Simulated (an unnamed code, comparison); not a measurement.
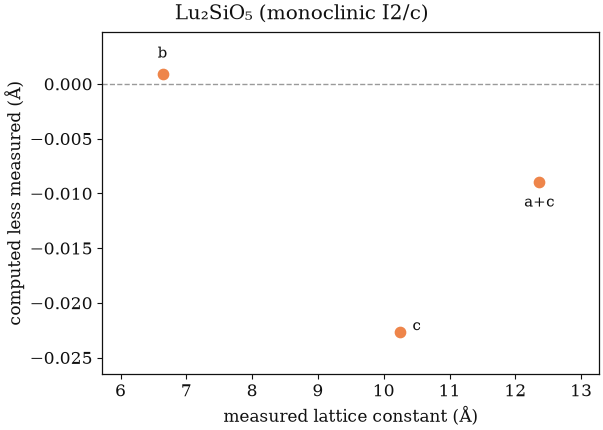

**Figure.** Comparison of calculated and measured values of the lattice constant for Lu₂SiO₅ (monoclinic I2/c), space group C2/c (No. 15). The deviations are plotted against the measured values.

The measurement: X-ray diffraction; bulk crystal.

The mean deviation, computed less measured, is −0.01 Å and the mean absolute deviation 0.01 Å. The largest miss is that of c: 10.22 computed against 10.25 Å measured. The values, computed (measured): a+c 12.35 (12.36); b 6.64 (6.64); c 10.22 (10.25).

Computed with the unnamed code: density functional and related methods for the ideal system with static nuclei, beside a published experiment.

method r2SCAN; wave cutoff 500 eV; k mesh 4x4x4.

Note: measured value quoted from an earlier experiment; about the measurement of a+c: Literature experimental value quoted for comparison; a second experiment gives 12.363; same length: the I2/c a axis is the vector a+c of the standard C2/c cell; about the measurement of b: Literature experimental value quoted for comparison; a second experiment gives 6.647; same quantity: the unique axis b is common to both settings; about the measurement of c: Literature experimental value quoted for comparison; a second experiment gives 10.255; same quantity: the c axis is common to the I2/c and C2/c settings.

Notes kept with the whole set of runs made for this paper; some concern runs or levels that aren't shown here:
- Cells, moduli and phonons were computed without spin-orbit coupling.

Timing: 6 of the runs behind this (unnamed code; inputs of 32 atoms) needed 8.8 s to 3.5 min of wall time each (median 3.3 min), on 8 threads of Intel Xeon 6975P-C (Granite Rapids). Of these: r2SCAN cell relaxation, 3.2 min. Launch command: `dft run input.yaml --threads 8 --pin off --max-ram 22528MiB --backend cpu --events-out ev --progress --plain --runs-dir out`. The hosts were shared with other jobs. The unnamed code was a development build.
